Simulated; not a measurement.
Read the following structure.

```cif
data_structure
_symmetry_space_group_name_H-M 'P 1'
_symmetry_Int_Tables_number 1
_cell_length_a 3.9536
_cell_length_b 3.9536
_cell_length_c 5.4236
_cell_angle_alpha 90.000
_cell_angle_beta 90.000
_cell_angle_gamma 90.000
_cell_volume 84.78
loop_
_atom_site_label
_atom_site_type_symbol
_atom_site_fract_x
_atom_site_fract_y
_atom_site_fract_z
_atom_site_occupancy
Sn1 Sn 0.00000 0.00000 0.50000 1
P1 P 0.00000 0.00000 0.00000 1
Sn2 Sn 0.50000 0.50000 0.00000 1
P2 P 0.50000 0.50000 0.50000 1
```

> Summarise the structure in words.

Composition: SnP. Space group I4/mmm (No. 139), lattice body-centred tetragonal. The cell comprises 2 formula units: 2 Sn, 2 P. The polyhedra are SnP6 octahedra; they share corners and edges. About every Sn there are six P in an octahedral arrangement at 2.71 to 2.80 Å. The P atoms are each bonded to six Sn in an octahedral arrangement at 2.71 to 2.80 Å. The bonds build a three-dimensional framework.

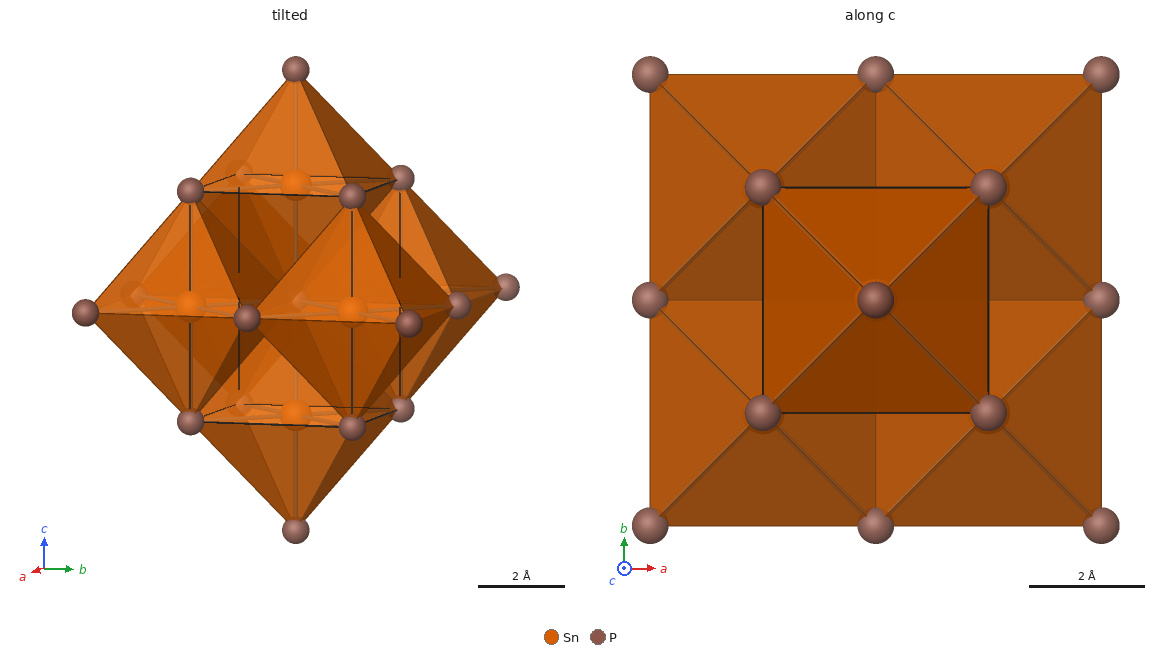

The image is a polyhedral drawing of a crystal, viewed slightly off an axis and along the c axis. The edges of the conventional unit cell are marked. A few atoms beyond the faces are included. Colours: tin orange, phosphorus brown.

The initial geometry was a structure listed in the Materials Project. Later steps of the study changed the cell or its atoms. It was the input of a calculation with the program.

Run time: the PBE single point behind this (4 atoms in its input) needed 9.8 s of wall time on one thread (processor not recorded). The program was a development build.
